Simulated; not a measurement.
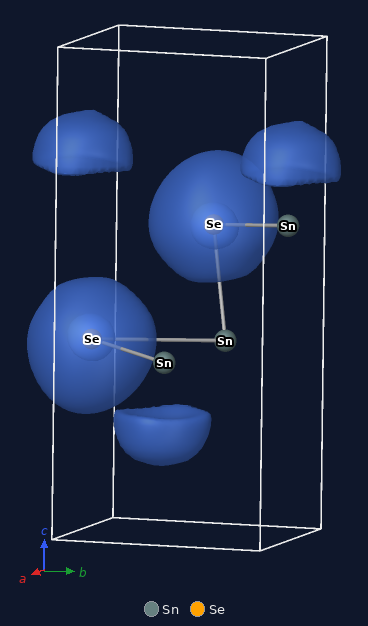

SnSe. Isosurface of the ELF at 0.6 (blue), seen at an oblique angle. Only the valence region is drawn (cores and ρ < 0.01 e/Å³ removed). Sticks mark near contacts.

Space group P1; a structure from a database of computed crystals, not necessarily the ambient phase; changed on purpose from its base cell (all atoms moved at random (sigma 0.15 A a component), cell strained at random (sigma 0.05)); not relaxed (largest force 1.7 eV/Å).

All numbers below come from DFT LDA, scalar-relativistic, plane waves, PAW.

Input

```
crystal:
  lattice:
    - [4.2938278567, 0.1612970691, -0.0859811717]
    - [0.1612970691, 4.5125334913, 0.052192181]
    - [-0.2205181762, 0.1338586616, 10.4293884893]
  atoms:
    - { symbol: Sn, position: [0.5038644503, -0.0310417462, 0.3631275722] }
    - { symbol: Sn, position: [0.0029335918, 0.5285407104, 0.6288109073] }
    - { symbol: Se, position: [0.5120849813, 0.0297575467, 0.6147584818] }
    - { symbol: Se, position: [-0.0188830234, 0.472743489, 0.3933030388] }
basis:
  ecutwfc: 420
kpoints:
  mp_grid: { grid: [6, 6, 4] }
hamiltonian:
  xc: lda
scf:
  occupations: { method: gaussian, width: 0.05 }
output:
  forces: true
  stress: true
  eigenvalues: true
  write_density: true
  write_potential: true
  elf: true
  volumetric_format: npy
```

Command:

```sh
dft run input.yaml --threads 1 --pin off --max-ram 2560MiB --backend cpu --events-out ev --progress --plain --runs-dir out
```

Below, planes, directions and counts refer to the conventional cell (a = 4.30 Å, b = 4.52 Å, c = 10.43 Å, α = 91.35°, β = 92.33°, γ = 94.18°).

**Describe the localisation domains.**

At this value the surface marks out two regions on Se in which the atom's valence shell and bonds are merged and two lobes on Sn, pointing away from the bonds (lone pairs), counted in one cell of 4 atoms. Any copies at cell faces, edges or corners count once. Profiles from the grid: Sn–Se (2.47 Å): the ELF is about 0.55 at the midpoint. Sn–Se (2.64 Å): the ELF is about 0.60 at the midpoint.

**Does the calculation give a band gap?**

It is gapped, with a Kohn–Sham gap of 0.96 eV on the k-point mesh (the band edges may lie off the mesh, which would make the gap smaller).

The LDA single point behind this (4 atoms in its input) took 2.2 min on one thread of Intel Xeon at 2.5 GHz (Skylake/Cascade Lake), with a peak memory of 0.64 GiB. The host was shared, and the program was a development build.
